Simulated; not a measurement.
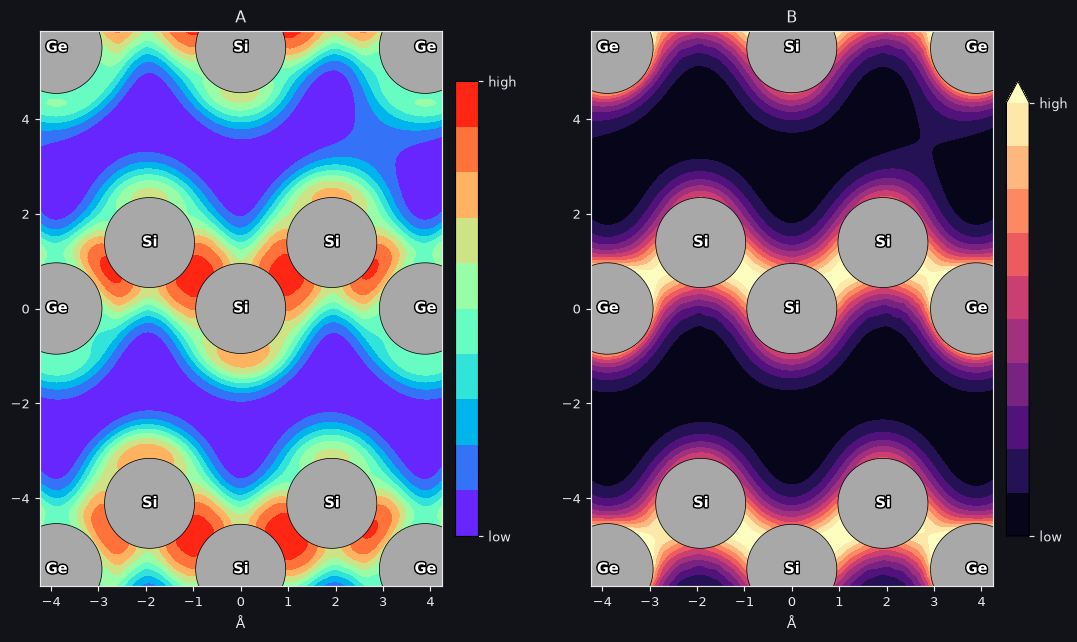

Si$_{13}$Ge$_{2}$ (cell with a defect): 2 fields on the (101̄) plane of the calculation cell, with unlabelled colour scales. Grey discs cover the atomic cores.

A point of a scan over the structure, not its minimum; changed on purpose from its base cell (Si vacancy; atom 7 moved 0.500 of the way to it and -0.333 A across, host rigid); not relaxed (largest force 0.6 eV/Å); computed pressure about −3 GPa in this cell; PAW files of the earlier set (soft_1).

Computed with DFT PBE, scalar-relativistic, plane waves, PAW.

Input file:

```
crystal:
  lattice:
    - [-5.5004980758, 5.5004980758, 0.0]
    - [0.0, 5.5004980758, -5.5004980758]
    - [-5.5004980758, 0.0, -5.5004980758]
  atoms:
    - { symbol: Si, position: [0.1264522033, 0.1264522033, 0.6206433901] }
    - { symbol: Si, position: [0.0, 0.5, 0.0] }
    - { symbol: Si, position: [0.5, 0.0, 0.5] }
    - { symbol: Si, position: [0.0, 0.5, 0.5] }
    - { symbol: Si, position: [0.5, 0.0, 0.0] }
    - { symbol: Si, position: [0.0, 0.0, 0.5] }
    - { symbol: Si, position: [0.5386823189, 0.5386823189, 0.1099862448] }
    - { symbol: Si, position: [0.6264522033, 0.6264522033, 0.6264522033] }
    - { symbol: Si, position: [0.1264522033, 0.1264522033, 0.1264522033] }
    - { symbol: Si, position: [0.6264522033, 0.1206433901, 0.6264522033] }
    - { symbol: Si, position: [0.1264522033, 0.6206433901, 0.1264522033] }
    - { symbol: Si, position: [0.1206433901, 0.6264522033, 0.6264522033] }
    - { symbol: Si, position: [0.6206433901, 0.1264522033, 0.1264522033] }
    - { symbol: Ge, position: [0.0, 0.0, 0.0] }
    - { symbol: Ge, position: [0.5, 0.5, 0.5] }
basis:
  ecutwfc: 420
kpoints:
  mp_grid: { grid: [4, 4, 4] }
hamiltonian:
  xc: pbe
  pseudopotentials: { kind: paw, paw: { folder: soft_1 } }
scf:
  occupations: { method: gaussian, width: 0.05 }
output:
  forces: true
  stress: true
  eigenvalues: true
  write_density: true
  write_potential: true
  elf: true
  volumetric_format: npy
```

Command:

```sh
dft run input.yaml --threads 4 --pin off --max-ram 8192MiB --backend cpu --events-out ev --progress --plain --runs-dir out
```

### The panels show electron localisation function and valence pseudo-density in some order. Assign them.

Panel A: electron localisation function. Panel B: valence pseudo-density. From the grid: Si–Si (2.37 Å): the density is about 0.55 e/Å³ at the midpoint; the ELF peaks at about 0.95 between the atoms. Si–Ge (2.41 Å): the density is about 0.52 e/Å³ at the midpoint; the ELF peaks at about 0.90 between the atoms.

Cost: a run of the PBE single point behind this (15 atoms in its input) needed 17 s (wall time) on 4 threads of Arm Neoverse V1, with a peak memory of 0.93 GiB. The machine was shared, and the program was a development build.
